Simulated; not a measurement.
# NbN: response properties

Aim: for NbN, find the equilibrium cell, relax to small forces and stress, get the zone-centre modes and get the elastic tensor.

Program: an electronic-structure code. Level of theory: DFT LDA, scalar-relativistic, plane waves, PAW. These are calculated values, not measurements.

### Step 1. The system as given

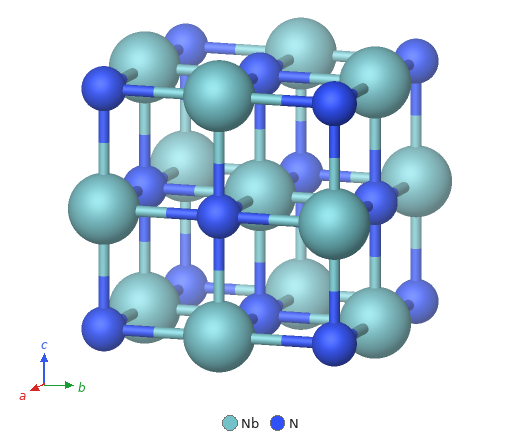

The starting structure, seen slightly off an axis (niobium teal, nitrogen blue). Atoms on the faces are drawn again on the opposite ones. The cell drawn here is the conventional one.

As a file:

```
Nb N
1.0
     0.00000    2.19450    2.19450
     2.19450    0.00000    2.19450
     2.19450    2.19450    0.00000
Nb N
1 1
Cartesian
  2.1945 2.1945 2.1945
  0.0000 0.0000 0.0000
```

The structure comes from the Crystallography Open Database.

### Step 2. A first look at the start

Contents of input.yaml:

```yaml
crystal:
  lattice:
    - [0.0, 2.1945, 2.1945]
    - [2.1945, 0.0, 2.1945]
    - [2.1945, 2.1945, 0.0]
  atoms:
    - { symbol: Nb, position: [0.5, 0.5, 0.5] }
    - { symbol: "N", position: [0.0, 0.0, 0.0] }
basis:
  ecutwfc: 420
kpoints:
  mp_grid: { grid: [8, 8, 8] }
hamiltonian:
  xc: lda
scf:
  occupations: { method: gaussian, width: 0.1 }
output:
  forces: true
  stress: true
  eigenvalues: true
```

Launch:

```console
$ dft run input.yaml --threads 1 --pin off --max-ram 2560MiB --backend cpu --events-out ev --progress --plain --runs-dir out
```

The program printed, cut to the lines that bear on the results:

```text
[...]
SCF converged after 6 iterations
Free energy (F): -4818.885271 eV
[...]
E sigma→0 (E₀):  -4818.881703 eV
Entropy (-TS):   -0.007136 eV (-3.568 meV/atom)
Fermi energy:    20.399743 eV
[...]
--- Forces (eV/Å), atoms counted from 1 ---
  atom   1  Nb     0.00000000     0.00000000     0.00000000
  atom   2  N     -0.00000000     0.00000000     0.00000000
[...]
--- Stress (GPa, compression-positive) ---
       -7.405270       0.000000       0.000000
        0.000000      -7.405270       0.000000
       -0.000000      -0.000000      -7.405270
  P = ⅓ Tr σ = -7.4053 GPa (-74.053 kbar)
--- Band table (eV; the first three rows and the last of 29) ---
  k-point 0: bands = ["-35.8568", "-11.5707", "-11.5707", "-11.5707", "2.9339", "17.0315", "17.0315", "17.0315", "18.3293", "18.3293", "18.3293", "20.1883", "20.1883", "23.7104", "29.7356", "43.1805", "43.1805"]
[...]
```

It took 1.1 s on 1 thread of Arm Neoverse V1, shared host; peak memory 0.26 GiB.

The probe gives pressure -7.4 GPa, largest force 0.00 eV/Å, gap on this mesh none (metal). The gap decides the next run's mesh: 16×16×16 points.

(Part 1 of 4 ends here.)
